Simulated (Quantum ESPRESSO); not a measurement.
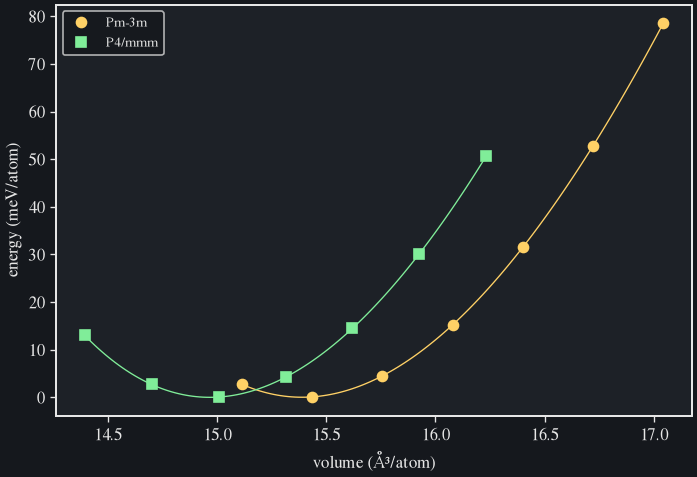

Figure. Energy against volume, with one curve for each structure, for TiPd. Each energy curve has its own zero, so the curves don't rank the structures.

Settings that differ: Pm-3m: k mesh 8×8×8; P4/mmm: k mesh 9×9×7.

The fitted equilibrium volumes, smallest first, are P4/mmm 14.967, Pm-3m 15.389 Å³/atom. The fitted bulk moduli, smallest first, are Pm-3m 170.9, P4/mmm 176.4 GPa.

Computed with Quantum ESPRESSO 7.5: plane-wave DFT, no spin polarisation; energies at scaled volumes of the given cell, shape and fractions fixed, counted from the fit's minimum, third-order Birch-Murnaghan fit. Level: PBEsol.

occupations Fermi–Dirac; smearing width 0.05 eV; potentials GBRV 1.5 PBEsol; wave cutoff 612.3 eV; density cutoff 4898 eV.

Of two timed runs behind this (PBEsol equation of state), the shorter needed 94 s of wall time and the longer 4.9 min, on 2 MPI ranks of Arm Neoverse V2 or Intel Xeon at 2.5 GHz (Skylake/Cascade Lake). Shared hosts.
